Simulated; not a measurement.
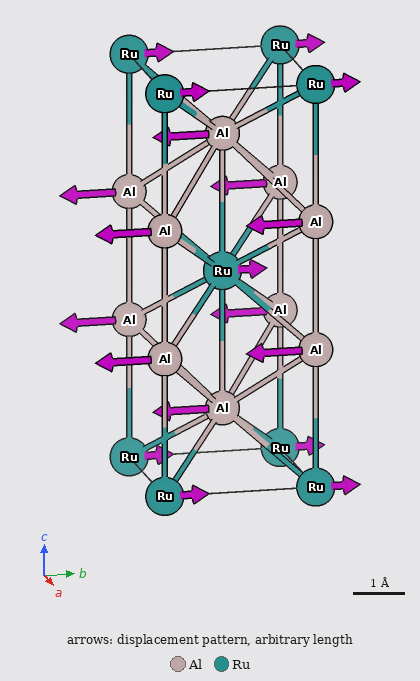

One vibrational mode of crystalline Al$_{2}$Ru at the zone centre. The purple arrows give the relative displacements of the atoms. A ball-and-stick model of the conventional cell (2 times the calculation's cell), seen slightly off an axis. Lengths and directions refer to the drawn axes.

The calculation used DFT LDA, scalar-relativistic, plane waves, PAW.

The input:
```yaml
crystal:
  lattice:
    - [-1.5509858979, 1.5509858979, 4.1709706809]
    - [1.5509858979, -1.5509858979, 4.1709706809]
    - [1.5509858979, 1.5509858979, -4.1709706809]
  atoms:
    - { symbol: Al, position: [0.6589200178, 0.6589200178, 0.0] }
    - { symbol: Al, position: [0.3410799822, 0.3410799822, 0.0] }
    - { symbol: Ru, position: [0.0, 0.0, 0.0] }
basis:
  ecutwfc: 420
kpoints:
  mp_grid: { grid: [18, 18, 18] }
hamiltonian:
  xc: lda
scf:
  occupations: { method: fermi_dirac, width: 0.15 }
output:
  eigenvalues: true
phonons:
  method: dfpt
  eigenvectors: true
```

Command:
```bash
dft run input.yaml --threads 1 --pin off --max-ram 3072MiB --backend cpu --events-out ev --progress --plain --runs-dir out
```

The frequencies depend somewhat on the k-mesh and the smearing.

Give the symmetry, activity and frequency of this mode.

This is the E_u mode (doubly degenerate; one member of the set is drawn) at 265 cm⁻¹, optical level 2 of 4, counted from below, infrared-active by symmetry. The Al sublattice moves against the Ru sublattice, along b; the kinetic energy is shared as Al 65 %, Ru 35 %. In this calculation the crystal has no gap, so free carriers would screen its infrared response.

Time and hardware: a run of the LDA phonon calculation behind this took 87 s (wall time) on one thread of AMD EPYC 9R45 (Zen 5), with a peak memory of 1.7 GiB. The host was shared, and the program was a development build.
